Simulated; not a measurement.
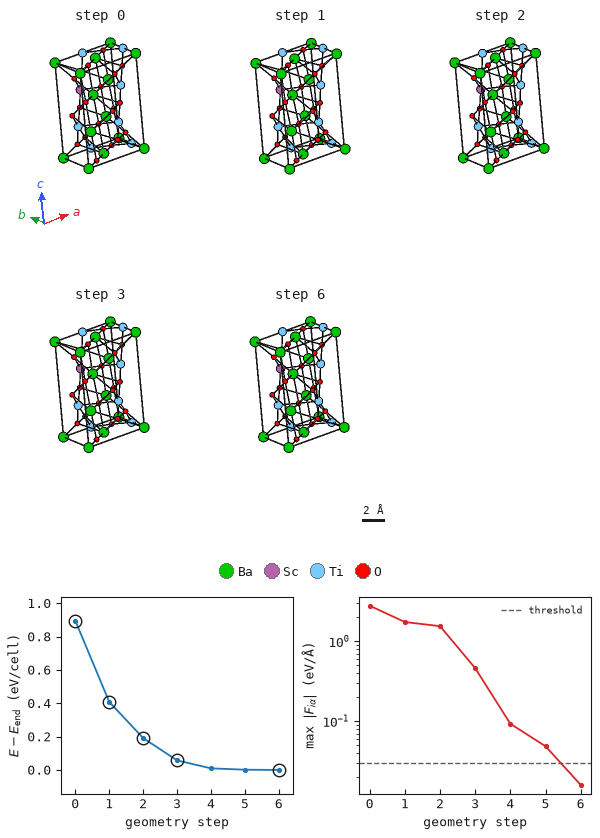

Frames of a relaxation of a defect cell of composition Ba6ScTi5O18, marked on the history of the run. Style: ball-and-stick. Shown: the cell of the calculation, slightly off an axis.

The calculation used DFT PBEsol, scalar-relativistic, plane waves, PAW.

Input
```yaml
crystal:
  lattice:
    - [-3.9499158404, 0.0, -5.6773134593]
    - [3.9499158404, 0.0, -5.6773134593]
    - [0.0, -8.485353765, -2.8386567297]
  atoms:
    - { symbol: Ba, position: [0.3315173702, 0.3315173702, 0.6666666667] }
    - { symbol: Ba, position: [0.1648507035, 0.1648507035, 0.3333333333] }
    - { symbol: Ba, position: [0.8315173702, 0.8315173702, 0.6666666667] }
    - { symbol: Ba, position: [0.9981840368, 0.9981840368, 1.0] }
    - { symbol: Ba, position: [0.6648507035, 0.6648507035, 0.3333333333] }
    - { symbol: Ba, position: [0.4981840368, 0.4981840368, 0.0] }
    - { symbol: Sc, position: [0.3250937907, 0.8250937907, 0.6666666667], spin: 0.143 }
    - { symbol: Ti, position: [0.1584271241, 0.6584271241, 0.3333333333] }
    - { symbol: Ti, position: [0.8250937907, 0.3250937907, 0.6666666667] }
    - { symbol: Ti, position: [0.9917604574, 0.4917604574, 0.0] }
    - { symbol: Ti, position: [0.6584271241, 0.1584271241, 0.3333333333] }
    - { symbol: Ti, position: [0.4917604574, 0.9917604574, 0.0] }
    - { symbol: O, position: [0.2563127585, 0.7563127585, 0.5029473965], spin: 0.143 }
    - { symbol: O, position: [0.0896460918, 0.5896460918, 0.1696140632] }
    - { symbol: O, position: [0.7563127585, 0.2563127585, 0.5029473965] }
    - { symbol: O, position: [0.9229794251, 0.4229794251, 0.8362807299] }
    - { symbol: O, position: [0.5896460918, 0.0896460918, 0.1696140632] }
    - { symbol: O, position: [0.4229794251, 0.9229794251, 0.8362807299], spin: 0.143 }
    - { symbol: O, position: [0.1744531234, 0.6744531234, 0.8303859368], spin: 0.143 }
    - { symbol: O, position: [0.0077864567, 0.5077864567, 0.4970526035] }
    - { symbol: O, position: [0.6744531234, 0.1744531234, 0.8303859368] }
    - { symbol: O, position: [0.8411197901, 0.3411197901, 0.1637192701] }
    - { symbol: O, position: [0.5077864567, 0.0077864567, 0.4970526035], spin: 0.143 }
    - { symbol: O, position: [0.3411197901, 0.8411197901, 0.1637192701] }
    - { symbol: O, position: [0.5893396239, 0.5893396239, 0.6666666667], spin: 0.143 }
    - { symbol: O, position: [0.4226729572, 0.4226729572, 0.3333333333] }
    - { symbol: O, position: [0.0893396239, 0.0893396239, 0.6666666667], spin: 0.143 }
    - { symbol: O, position: [0.2560062905, 0.2560062905, 0.0] }
    - { symbol: O, position: [0.9226729572, 0.9226729572, 0.3333333333] }
    - { symbol: O, position: [0.7560062905, 0.7560062905, 0.0] }
  host:
    lattice:
      - [3.9499158404, 0.0, 0.0]
      - [0.0, 2.828451255, 2.8386567297]
      - [0.0, -2.828451255, 2.8386567297]
    atoms:
      - { symbol: Ba, position: [0.0, 0.0036319263, 0.0036319263] }
      - { symbol: Ti, position: [0.5, 0.5164790852, 0.5164790852] }
      - { symbol: O, position: [0.5, 0.98147969, 0.4903218796] }
      - { symbol: O, position: [0.5, 0.4903218796, 0.98147969] }
      - { symbol: O, position: [0.0, 0.4879874189, 0.4879874189] }
basis:
  ecutwfc: 420
  xc_grid: 2
kpoints:
  mp_grid: { grid: [2, 2, 2], shift: [0.5, 0.5, 0.5] }
hamiltonian:
  xc: pbesol
scf:
  occupations: { method: gaussian, width: 0.02 }
  lower_state_search: "off"
output:
  forces: true
  stress: false
  eigenvalues: true
  populations: true
  charged_corrections: { defect_position: [0.32509379, 0.82509379, 0.66666667] }
magnetization:
  spin_polarized: true
relax:
  adjacent_minimum: "off"
  f_tol: 0.03
  max_steps: 40
```

Command:
```bash
dft run input.yaml --threads 8 --pin off --max-ram 16384MiB --backend cpu --events-out ev --progress --plain --runs-dir out
```

Q: Describe the path.

A: The largest move is that of O13, 0.15 Å along [−1 −1 −2]. Largest moves by element: O 0.15 Å, Sc 0.10 Å, Ti 0.09 Å, Ba 0.02 Å. The lattice vectors keep their values. Among the contacts that change: Ti10–O19 2.147 → 1.925 Å, Sc7–O19 1.866 → 2.085 Å, Ti8–O13 2.147 → 1.940 Å, Sc7–O13 1.866 → 2.070 Å. Among the angles between lasting bonds that change: O14–Ti10–O16 174.0° → 180.0°, O25–Sc7–O27 170.6° → 176.1°, Ba2–O13–Sc7 93.9° → 88.8°. The energy falls by 0.895 eV per cell of the calculation in 6 geometry steps. The largest force component goes from 2.8 to 0.016 eV/Å. From step 0 to 1: Ba atoms move most (0.11 Å), energy −0.487 eV per cell of the calculation. From step 1 to 2: Sc7 moves most (0.20 Å), energy −0.217 eV per cell of the calculation. From step 2 to 3: Sc7 moves most (0.10 Å), energy −0.134 eV per cell of the calculation. From step 3 to 6: Ti10 moves most (0.07 Å), energy −57.2 meV per cell of the calculation.

| step | E − E(0), meV/atom | largest force component, eV/Å |
| --- | --- | --- |
| 0 | 0.00 | 2.7894 |
| 1 | -16.23 | 1.7425 |
| 2 | -23.47 | 1.5471 |
| 3 | -27.94 | 0.4607 |
| 4 | -29.53 | 0.0928 |
| 5 | -29.80 | 0.0486 |
| 6 | -29.85 | 0.0160 |

Limits of the set-up: the k-point mesh is coarse for a cell with partly filled bands; the periodic images lie only 6.9 Å apart, so the values are limited by the cell's size.

Timing: the PBEsol relaxation behind this (30 atoms in its input) took 42 s of wall time on 8 threads of Intel Xeon Platinum 8581C (Emerald Rapids), with a peak memory of 2 GiB. The machine was shared, and the program was a development build.
